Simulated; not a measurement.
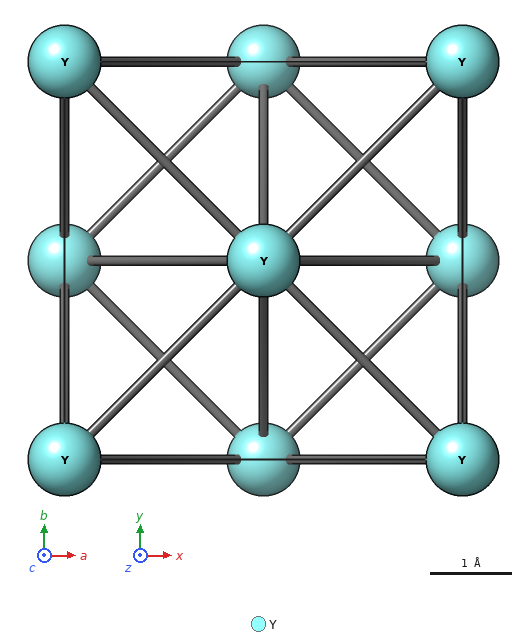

A scan of crystalline Y (Fm-3m): the cell is strained equally along x and y and separately along z, with the atoms kept at their fractional coordinates. x, y and z are the Cartesian axes of the input. The picture shows the reference cell. Style: ball-and-stick. Shown: the conventional cell (4 times the calculation's cell), along the c axis. Lengths and directions refer to the drawn axes.

Level of theory: DFT r2SCAN, scalar-relativistic, plane waves, PAW. (plane-wave cutoff 500 eV; k-point mesh 16 × 16 × 16; occupations gaussian; smearing width 0.15 eV; no spin polarisation). Energies (free energies at the smearing named) are counted from the cell as listed in its source, which wasn't relaxed.

```
Y
1.0
     0.00000    2.48500    2.48500
     2.48500    0.00000    2.48500
     2.48500    2.48500    0.00000
Y
1
Direct
  0.00000 0.00000 0.00000
```

> Give the energy at each point on a grid with rows −0.080, −0.040, 0.000, 0.040, 0.080 and columns −0.080, −0.040, 0.000, 0.040, 0.080 (strain along x and y; strain along z).

Rows: strain along x and y; columns: strain along z; values in meV/atom.

```
        −0.080  −0.040  0.000  0.040  0.080
−0.080     448     330    238    169    123
−0.040     229     144     83     42     20
 0.000      90      35      0    −17    −17
 0.040      18     −11    −23    −19     −1
 0.080      −1      −6      3     25     59
```

In pairs of (strain along x and y; strain along z): the lowest computed point lies at (0.040, 0.000) (−23 meV/atom), the highest at (−0.080, −0.080) (448 meV/atom). The valley is tilted: raising the in-plane strain is made harder by raising the strain along z. Over the ranges scanned the energy rises more along the first axis, the in-plane strain. The pressure runs from −4.5 GPa at (0.080, 0.080) to 20.4 GPa at (−0.080, −0.080).

As a map, interpolated between the computed points (dots):

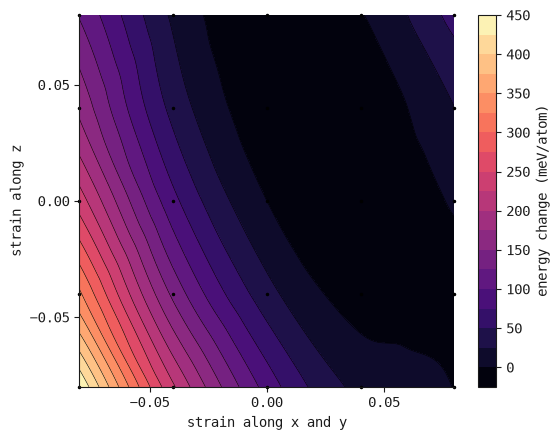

Run times: 24 of the runs behind this (r2SCAN single point) needed 6.4 to 35 s of wall time each (median 21 s), on one thread of Arm Neoverse N1 or Arm Neoverse V1. Launch command: `dft run input.yaml --threads 1 --pin off --max-ram 2560MiB --backend cpu --events-out ev --progress --plain --runs-dir out`. The hosts were shared, so the times are rough. The program was a development build.
